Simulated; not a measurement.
## Single-point calculation of WSe2

System: WSe2 (9 atoms in the cell).
Method: DFT PBEsol, scalar-relativistic, plane waves, PAW, no spin polarisation.

The structure derives from a Materials Project entry. Figures and captions count atoms from 1; the log counts them from 0 in places.

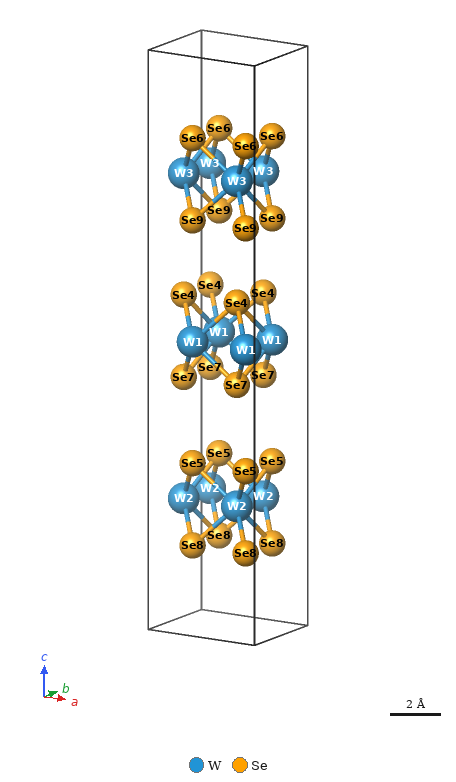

*The structure (ball-and-stick view of the 2 × 2 repeat of the cell, with the vacuum cut short, seen slightly off an axis; atoms are numbered from 1 in the order of the input). An atom can appear more than once, as a periodic image.*

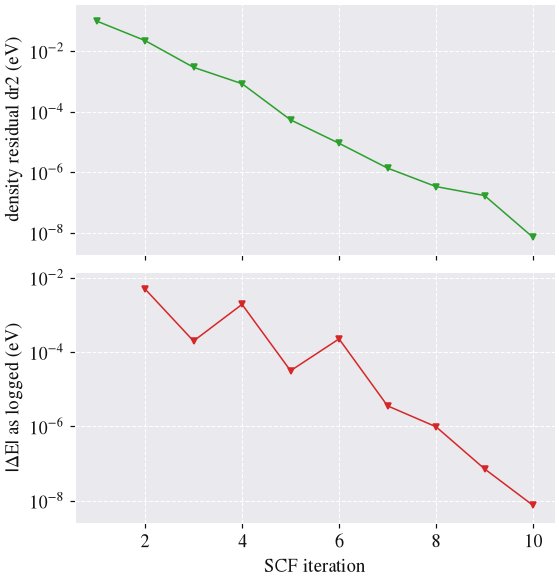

*Convergence of the self-consistent field: density residual dr2 and size of the energy change against the SCF iteration.*

The residual falls at every step.

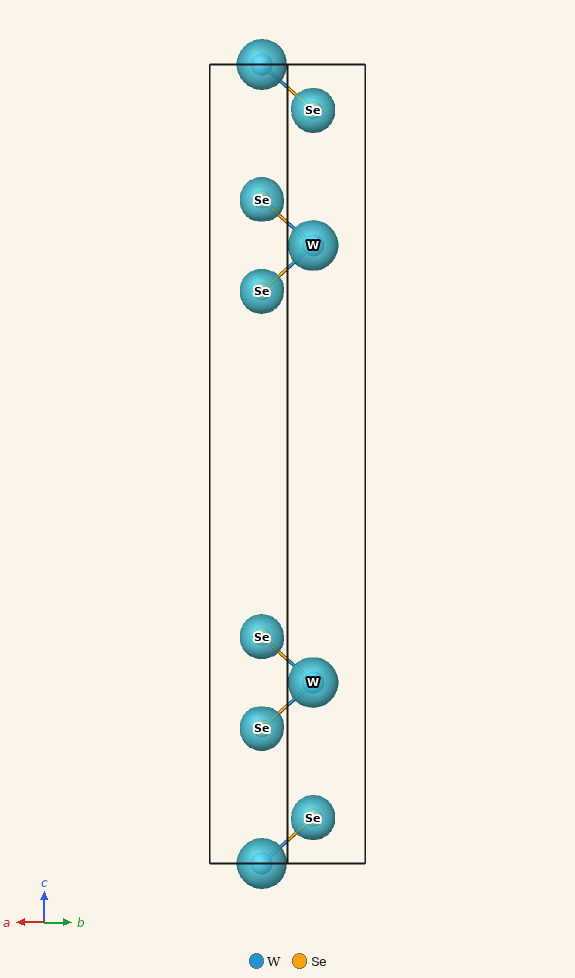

*Isosurface of the valence charge density (pseudo) at 1 e/Å³ (cyan), seen along [110]. Sticks mark near contacts. The outline is the cell set on symmetry axes.*

At this value the density breaks into separate islands; it holds about 70 % of the electrons treated as valence (semicore included). It is pinched off along the W–Se (2.52 Å) contacts. On the grid the lowest density along these lines, outside the cores, is 0.56 e/Å³ (W–Se, 2.52 Å). The plotted fields are those of the smooth pseudo-waves, so they aren't physical inside the PAW spheres.

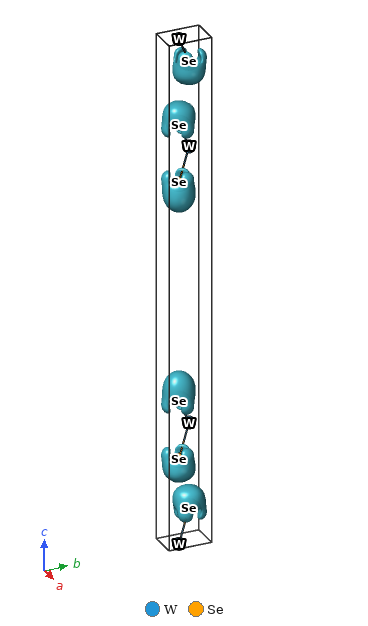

*Isosurface of the electron localisation function at 0.75 (cyan), seen slightly off an axis. Only the valence region is drawn (cores and ρ < 0.01 e/Å³ removed). Sticks mark near contacts. The outline is the cell set on symmetry axes.*

Values along some short contacts: W–Se (2.52 Å): the ELF is about 0.55 at the midpoint.

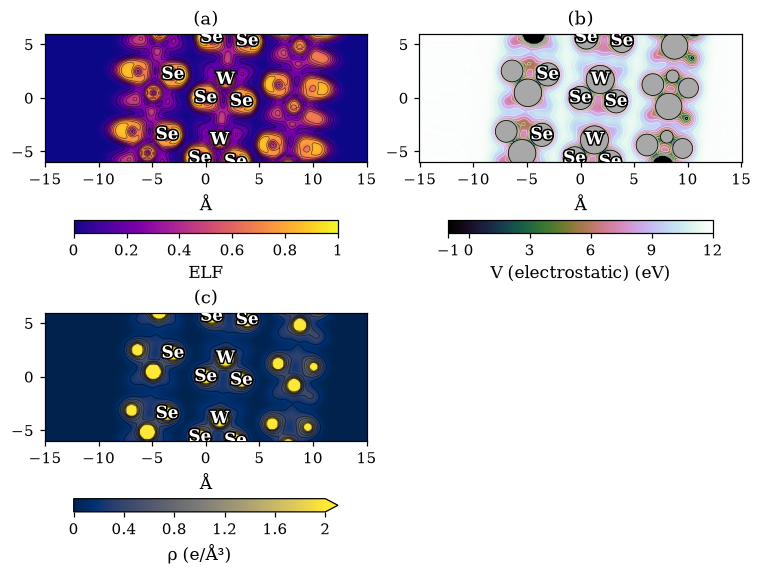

*(a) electron localisation function; (b) electrostatic potential (local pseudopotential plus Hartree) felt by an electron; (c) valence charge density (pseudo) on the (111) plane of the conventional cell. Grey discs, where drawn, cover atomic cores.*

The section cuts through W and Se sites. W–Se (2.52 Å): the density is about 0.56 e/Å³ at the midpoint; the ELF is about 0.55 at the midpoint. The density dies away to nearly zero in the voids. The strong features right at W lie inside the PAW spheres (semicore, d or f shells) and say nothing about bonding. Outside the cores the potential energy rises away from the atoms and is highest about 3.0 Å from the nearest atoms; outside the discs it spans about 12 eV, and its zero is arbitrary.

The input and output of the run follow.

### Input file
```yaml
crystal:
  lattice:
    - [3.2709028621, 0.0, 0.0]
    - [-1.635451431, 2.8326849719, 0.0]
    - [0.0, 0.0, 29.1847499586]
  atoms:
    - { symbol: W, position: [0.6666666667, 0.3333333333, 0.0] }
    - { symbol: W, position: [0.3333333333, 0.6666666667, 0.7734641533] }
    - { symbol: W, position: [0.3333333333, 0.6666666667, 0.2265358467] }
    - { symbol: Se, position: [0.3333333333, 0.6666666667, 0.0573689714] }
    - { symbol: Se, position: [0.6666666667, 0.3333333333, 0.830840301] }
    - { symbol: Se, position: [0.6666666667, 0.3333333333, 0.283834164] }
    - { symbol: Se, position: [0.3333333333, 0.6666666667, 0.9426310286] }
    - { symbol: Se, position: [0.6666666667, 0.3333333333, 0.716165836] }
    - { symbol: Se, position: [0.6666666667, 0.3333333333, 0.169159699] }
basis:
  ecutwfc: 420
kpoints:
  mp_grid: { grid: [12, 12, 1] }
hamiltonian:
  xc: pbesol
scf:
  occupations: { method: gaussian, width: 0.05 }
output:
  forces: true
  stress: true
  eigenvalues: true
  write_density: true
  write_potential: true
  elf: true
  volumetric_format: npy
```

Launched with:
```bash
dft run input.yaml --threads 2 --pin off --max-ram 5120MiB --backend cpu --events-out ev --progress --plain --runs-dir out
```

### What the program printed
```
Engine: dft, x86_64-unknown-linux-gnu
Pseudopotentials: kind: paw
Pseudopotential: W, paw, valence charge 14, recommended cutoff 420 eV (normal), W.paw
Pseudopotential: Se, paw, valence charge 16, recommended cutoff 420 eV (normal), Se.paw
Functional definition: PBEsol
  exchange = pbesol_x
  correlation = pbesol_c
Crystal: 9 atoms, lattice volume = 270.409 Å³
Basis set: ecut = 420 eV, 5413 PW (Γ), exchange–correlation on 48×48×400 points (8 copies of the dense FFT grid, shifted against one another)
Bands: 83, of which v1, the nominal top of the filled ones, is band 69 counted from 1 (68 counted from 0)
Symmetry: 12 space group operations
Space group: P-6m2 (ITA 187), of the structure as read, at distance tolerance 6.5e-5 Å
k-points: 19 of 144 (time reversal used)
Non-local potential: W, projectors of the file, l = 0: 3, l = 1: 2, l = 2: 2, l = 3: 1
Non-local potential: Se, projectors of the file, l = 0: 2, l = 1: 2, l = 2: 3, l = 3: 1
PAW form: soft (Blöchl's): semilocal exchange-correlation on the pseudo side does not see the compensation charge
PAW frozen core: W, regenerated for the run's functional, and the local potential with it (the file was generated under x = pbe(κ = 0.804, μ = 0.2195149727645171), c = pbe(β = 0.06672455060314922))
PAW frozen core: Se, regenerated for the run's functional, and the local potential with it (the file was generated under x = pbe(κ = 0.804, μ = 0.2195149727645171), c = pbe(β = 0.06672455060314922))
PAW one-centre angular grid: W, 590 points (default); XC on 64 Gauss nodes
PAW one-centre angular grid: Se, 590 points (default); XC on 64 Gauss nodes
Initial density: superposition of atomic densities (neutral atoms: chi_scale 0, normalization atom), corrected by the library's trained network
Initial wavefunctions: pseudopotential atomic-orbital guess
Functional: x = pbesol(κ = 0.804, μ = 0.12345679012345678), c = pbesol(β = 0.046)
SCF iter   1: F=—  HF=-63320.263051 eV  |F-HF|=—  |Δ(HF+E_count)|=         —  Δρ=4.39e-3  dr2=9.86e-2  ethr=1.77e-3  ⟨swp⟩=7.7  Hψ=6067  notcnv=0  defer=9
preconditioner: auto → Resta (q_TF=auto, 2.439 Å⁻¹)  ε∞=4.6  [insulator: Δε(μ)=1.216 eV  Ē_g=8.760 eV  σ=0.050 eV  W_gap=1.00  n_scr=76 (ndim 8)  ℏωp=16.6 eV  f_vac=0.343  D(μ)=0.00/eV (n_scr^D=0)  ε∞_Penn≈4.6  vacuum switching on, ρ_ref=5.6e-3 e/Å³]
SCF iter   2: F=—  HF=-63320.258076 eV  |F-HF|=—  |Δ(HF+E_count)|=   4.97e-3  Δρ=2.45e-3  dr2=2.23e-2  ethr=7.15e-5  ⟨swp⟩=2.0  Hψ=2480  notcnv=0  defer=104
SCF iter   3: F=—  HF=-63320.258274 eV  |F-HF|=—  |Δ(HF+E_count)|=   1.98e-4  Δρ=1.51e-3  dr2=2.91e-3  ethr=1.61e-5  ⟨swp⟩=2.0  Hψ=1878  notcnv=0  defer=104
SCF iter   4: F=—  HF=-63320.260191 eV  |F-HF|=—  |Δ(HF+E_count)|=   1.92e-3  Δρ=3.84e-4  dr2=8.39e-4  ethr=2.11e-6  ⟨swp⟩=2.7  Hψ=2432  notcnv=0  defer=104
SCF iter   5: F=—  HF=-63320.260223 eV  |F-HF|=—  |Δ(HF+E_count)|=   3.14e-5  Δρ=9.41e-5  dr2=5.37e-5  ethr=6.08e-7  ⟨swp⟩=2.1  Hψ=1878  notcnv=0  defer=104
SCF iter   6: F=—  HF=-63320.259997 eV  |F-HF|=—  |Δ(HF+E_count)|=   2.26e-4  Δρ=3.89e-5  dr2=9.03e-6  ethr=3.89e-8  ⟨swp⟩=2.4  Hψ=2447  notcnv=0  defer=104
SCF iter   7: F=—  HF=-63320.260000 eV  |F-HF|=—  |Δ(HF+E_count)|=   3.57e-6  Δρ=1.54e-5  dr2=1.37e-6  ethr=6.55e-9  ⟨swp⟩=2.0  Hψ=2308  notcnv=0  defer=104
SCF iter   8: F=—  HF=-63320.260001 eV  |F-HF|=—  |Δ(HF+E_count)|=   9.76e-7  Δρ=6.30e-6  dr2=3.36e-7  ethr=9.92e-10  ⟨swp⟩=2.0  Hψ=2027  notcnv=0  defer=104
SCF iter   9: F=—  HF=-63320.260001 eV  |F-HF|=—  |Δ(HF+E_count)|=   7.20e-8  Δρ=4.60e-6  dr2=1.70e-7  ethr=7.25e-11  ⟨swp⟩=19.3  Hψ=12767  notcnv=0
SCF iter  10: F=-63320.260001 eV  HF=-63320.260001 eV  |F-HF|=9.82e-10  |Δ(HF+E_count)|=   7.49e-9  Δρ=1.22e-6  dr2=7.07e-9  ethr=7.25e-11  ⟨swp⟩=10.6  Hψ=10174  notcnv=0
SCF 1 converged in 10 iterations: F = -63320.260001 eV  dr2 = 7.07e-9
  greatest PAW one-centre occupation: 1.000 electrons in one spin orbital (limit 2), on the Se atom at site 3 (counted from 0), in its partial waves of l = 2
WARN: The output density's exchange-correlation potential varies sharply where the density is thin. Do not read a vacuum level from v_tot or v_xc, or from such a field of the output density. On a cell that repeats whose density bears no net charge and no dipole along the vacuum's axis use v_es (v_loc + v_h of the components); under efield.dipole_correction with no amplitude use v_es + v_field, which holds any external_charges[].barrier, or the levels of the report's work_function block, which leave it out; under a non-zero efield.amplitude the vacuum is tilted and has no level; on a cell that repeats and bears such a dipole with no correction it is tilted too, and efield.dipole_correction with no amplitude gives each side of its ramp a level where efield: is served; in a cell that repeats whose density bears a net charge (total_charge, or a fill off its count) it is curved and has none; of a slab under crystal.periodic whose density bears no net charge use v_es, which has a level on each side, short of where the two are joined; of another it falls or rises all the way out and has none; of a slab beside external_charges read slab_vacuum_level instead, which it has where they leave it neutral. The grid or the basis barely resolves most such structure, and the values can differ between equally converged runs; as a rule a tighter scf.convergence.dr2_threshold does not remove it. Where the density itself ripples (under the LDA too) a higher basis.ecutwfc lessens it. The files hold the spikes' plane waves up to the density's cutoff. Files: v_tot_of_output_density and the like, and their columns of v_z.tsv (output.write_potential); v_xc_of_output_density and the like, and their columns of v_comp_z.tsv (output.write_potential_components). Measured: with its Gaussian average of σ = 0.25 Å subtracted twice, the exchange-correlation potential is over 0.1 eV at 841 of the grid points where the equally averaged density (valence and model cores) is under 1e-3 e/Å³, and 0.920 eV at the most among them, at an averaged density of 8.6e-8 e/Å³. See output.write_potential in the manual, Limitations
SCF converged after 10 iterations
Free energy (F): -63320.260001 eV
Harris-Foulkes:  -63320.260001 eV  (|F-HF|=9.82e-10)
Internal energy: -63320.260001 eV  (E = F + TS)
E sigma→0 (E₀):  -63320.260001 eV
Fermi energy:    7.509470 eV
--- Per-component energies (eV) ---
  E_band       = -3337.595976
  E_kinetic    = 2070.184492
  E_local      = -119941.139793  (includes V_loc(G=0)·N_el)
  E_nonlocal   = -3543.136626
  E_hartree    = 59231.707908
  E_xc         = -1419.240055
  E_vxc        = -1309.190079  (∫ρ·V_xc dr)
  E_paw        = -36516.935236  (= ΣΔE_a)
  E_vpaw       = 922.299322  (= ΣTr[D̂ρ^β])
  E_aug_tail   = -0.003839  (compensation charges beyond the density's cutoff)
  E_ewald      = 36791.587070
  E_core_change = 6.716079  (= ΣΔE_core)
  E_smearing   = -0.000000  (= −TS)
  E_closure    = 0.000000  (closes the sum)
  Σ components = -63320.260001   (vs F -63320.260001, Δ=0.00e0)
--- Forces (eV/Å), atoms counted from 1 ---
  atom   1  W      0.00000000    -0.00000000     0.00000000
  atom   2  W     -0.00000000     0.00000000    -0.00075342
  atom   3  W     -0.00000000     0.00000000     0.00075342
  atom   4  Se    -0.00000000     0.00000000     0.00003955
  atom   5  Se     0.00000000    -0.00000000     0.00111086
  atom   6  Se     0.00000000    -0.00000000    -0.00042811
  atom   7  Se    -0.00000000     0.00000000    -0.00003955
  atom   8  Se     0.00000000    -0.00000000     0.00042811
  atom   9  Se     0.00000000    -0.00000000    -0.00111086
  max |Σ_I F_I| component: 1.27e-17 eV/Å
--- Stress (GPa, compression-positive) ---
       -0.005794      -0.000000       0.000000
        0.000000      -0.005794       0.000000
        0.000000       0.000000      -0.004828
  P = ⅓ Tr σ = -0.0055 GPa (-0.055 kbar)
--- Band table (eV; the first three rows and the last of 19) ---
  k-point 0: bands = ["-67.1279", "-67.1252", "-67.1252", "-40.8016", "-40.8016", "-40.8010", "-40.8010", "-40.7964", "-40.7964", "-40.7964", "-40.7964", "-40.7835", "-40.7835", "-40.7835", "-40.7835", "-40.7724", "-40.7724", "-40.7712", "-40.7712", "-40.7670", "-40.7670", "-40.7670", "-40.7670", "-40.7605", "-40.7583", "-40.7546", "-40.7546", "-40.7502", "-40.7502", "-40.7502", "-40.7502", "-40.7363", "-40.7363", "-31.4285", "-31.4261", "-31.4261", "-31.2741", "-31.2741", "-31.2714", "-31.2714", "-31.2714", "-31.2714", "-8.2288", "-8.1564", "-8.0873", "-6.9867", "-6.8582", "-6.7494", "0.0627", "0.3910", "0.7387", "3.7492", "4.4109", "4.4109", "4.4159", "4.4159", "4.4196", "4.4196", "4.4443", "5.2671", "5.5636", "5.5636", "5.5793", "5.5793", "5.5922", "5.5922", "6.0890", "6.5998", "6.8874", "9.7817", "9.7817", "9.7983", "9.7983", "9.8161", "9.8161", "9.9341", "9.9341", "9.9971", "9.9971", "10.0437", "10.0437", "11.2244", "11.4112"]
  k-point 1: bands = ["-67.1271", "-67.1244", "-67.1244", "-40.8015", "-40.8013", "-40.8010", "-40.8007", "-40.7964", "-40.7964", "-40.7961", "-40.7961", "-40.7835", "-40.7835", "-40.7831", "-40.7831", "-40.7724", "-40.7724", "-40.7714", "-40.7712", "-40.7671", "-40.7671", "-40.7670", "-40.7670", "-40.7603", "-40.7581", "-40.7545", "-40.7545", "-40.7503", "-40.7503", "-40.7503", "-40.7503", "-40.7361", "-40.7361", "-31.4250", "-31.4225", "-31.4225", "-31.2912", "-31.2886", "-31.2886", "-31.2781", "-31.2754", "-31.2754", "-8.1207", "-8.0486", "-7.9795", "-6.9290", "-6.8035", "-6.6977", "0.2000", "0.5267", "0.8756", "3.6305", "4.0853", "4.0939", "4.1005", "4.2432", "4.5145", "4.5215", "4.5271", "4.7997", "5.3786", "5.3963", "5.4110", "5.5299", "5.5676", "5.7741", "6.1065", "6.5526", "6.7654", "9.5045", "9.5383", "9.5555", "9.5556", "9.6145", "9.6562", "9.7680", "9.8324", "9.9033", "9.9723", "10.0064", "10.0200", "11.4938", "11.7388"]
  k-point 2: bands = ["-67.1250", "-67.1224", "-67.1224", "-40.8014", "-40.8012", "-40.8004", "-40.7998", "-40.7964", "-40.7964", "-40.7952", "-40.7952", "-40.7835", "-40.7835", "-40.7823", "-40.7823", "-40.7726", "-40.7726", "-40.7719", "-40.7713", "-40.7674", "-40.7674", "-40.7671", "-40.7671", "-40.7599", "-40.7577", "-40.7541", "-40.7541", "-40.7507", "-40.7507", "-40.7504", "-40.7504", "-40.7357", "-40.7357", "-31.4153", "-31.4129", "-31.4129", "-31.3378", "-31.3352", "-31.3352", "-31.2888", "-31.2862", "-31.2862", "-7.8101", "-7.7391", "-7.6709", "-6.7633", "-6.6470", "-6.5504", "0.5828", "0.9019", "1.2512", "3.2927", "3.3000", "3.3340", "3.3364", "3.7529", "4.0710", "4.8000", "4.8124", "4.8242", "4.9486", "4.9707", "4.9881", "5.2597", "5.3988", "5.7039", "6.0348", "6.2639", "6.3512", "8.7552", "8.9386", "9.1639", "9.3028", "9.4437", "9.4894", "9.5237", "9.5904", "9.5972", "10.3474", "10.4124", "10.4601", "11.9213", "12.2034"]
  k-point 18: bands = ["-67.1151", "-67.1124", "-67.1124", "-40.7997", "-40.7984", "-40.7982", "-40.7981", "-40.7941", "-40.7941", "-40.7934", "-40.7934", "-40.7811", "-40.7811", "-40.7804", "-40.7804", "-40.7744", "-40.7735", "-40.7725", "-40.7723", "-40.7687", "-40.7687", "-40.7681", "-40.7681", "-40.7581", "-40.7556", "-40.7521", "-40.7521", "-40.7519", "-40.7519", "-40.7514", "-40.7514", "-40.7337", "-40.7337", "-31.4629", "-31.4604", "-31.4604", "-31.4344", "-31.4317", "-31.4317", "-31.3689", "-31.3664", "-31.3664", "-5.7666", "-5.7579", "-5.7579", "-5.6824", "-5.6718", "-5.6717", "1.1880", "1.2459", "1.3013", "1.3652", "1.3831", "1.3894", "2.2074", "2.2952", "2.3690", "2.8623", "2.8712", "2.9935", "3.3181", "3.4231", "3.4896", "4.3508", "4.3929", "4.4197", "6.6618", "6.7415", "6.8189", "8.4457", "8.4470", "8.4471", "9.1320", "9.5121", "9.9039", "10.2542", "10.2837", "10.3441", "11.6218", "11.6858", "11.8331", "12.6734", "12.7365"]
```

### Results in brief

```json
{"quantity": "outcome", "value": "converged"}
{"quantity": "space group (tolerance 0.01 Å)", "value": "P-6m2 (187)"}
{"quantity": "electrons treated", "value": "138"}
{"quantity": "free energy", "value": "−63320.2600 eV"}
{"quantity": "Fermi energy", "value": "7.509 eV"}
{"quantity": "gap on the k-point mesh", "value": "1.25 eV"}
{"quantity": "pressure", "value": "−0.01 GPa"}
{"quantity": "largest force (length of the vector)", "value": "0.001 eV/Å"}
{"quantity": "hardware", "value": "2 threads of AMD EPYC (Zen 5), 32 GiB of memory available, shared host"}
{"quantity": "wall time", "value": "9.3 s (CPU time 18 s)"}
{"quantity": "peak memory", "value": "0.79 GiB"}
```

### Notes

The program warns: the exchange-correlation potential is rough where the density is thin. Spin–orbit coupling is left out, which matters for W.
